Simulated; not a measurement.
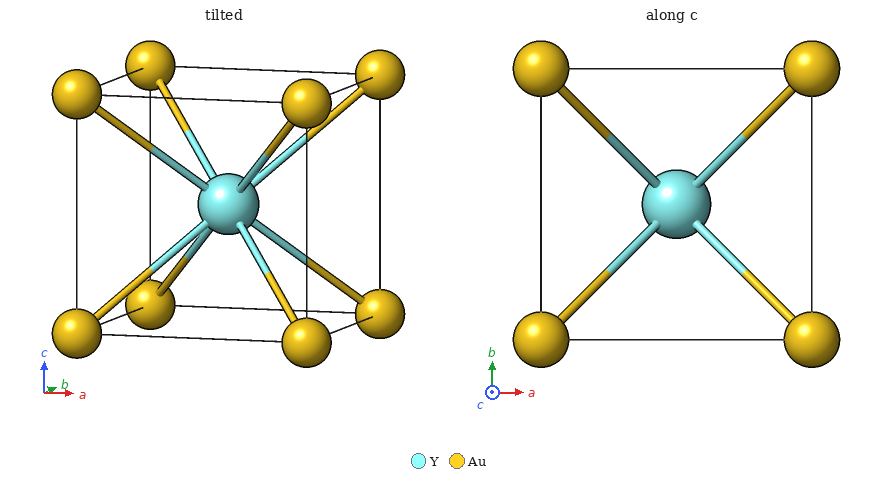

Ball-and-stick drawing of the structure, looking slightly off an axis and along the c axis. Lines trace the edges of the conventional unit cell.

YAu, caesium chloride (CsCl, B2) type, space group Pm-3m (No. 221), a = 3.604 Å, b = 3.604 Å, c = 3.604 Å, α = 90.00°, β = 90.00°, γ = 90.00°. The cell started as a structure as deposited in the Crystallography Open Database. Earlier steps of the study may have refined or changed the cell and positions. The program was used for an electronic-structure calculation on it.

This one geometry was computed with an electronic-structure code (DFT, plane waves, PAW) at four levels of theory: PBE with spin-orbit coupling, r2SCAN, PBEsol and PBE.

Q: Which level gives the highest pressure at this volume, and what does that say about its equilibrium volume?

A: Highest: PBE (0.0 GPa), which points to the largest equilibrium volume. Lowest, with the smallest volume: PBEsol (-4.0 GPa). Levels within 0.5 GPa of each other can't be told apart.

Q: How does the band gap change with the level of theory?

A: All levels give a metal.

Q: Collect the results in a table.

A:
| level | cutoff (eV) | k-mesh of the run's cell | gap (eV) | pressure (GPa) |
| --- | --- | --- | --- | --- |
| PBE with spin-orbit coupling | 420 | 12×12×12 | metal | -0.6 |
| r2SCAN | 500 | 12×12×12 | metal | -1.5 |
| PBEsol | 420 | 12×12×12 | metal | -4.0 |
| PBE | 420 | 12×12×12 | metal | 0.0 |

Gaps are taken on the k-mesh, the band path or extra points of each run.

Wall times with 2 atoms in the input: PBE single point, 52 s; PBEsol single point, 53 s; r2SCAN single point, 77 s; PBE single point with spin-orbit coupling, 88 s. They ran on one thread of Intel Xeon at 2.5 GHz (Skylake/Cascade Lake). The times give a sense of scale, and aren't a controlled comparison. The hosts were shared with other jobs. The program was a development build.
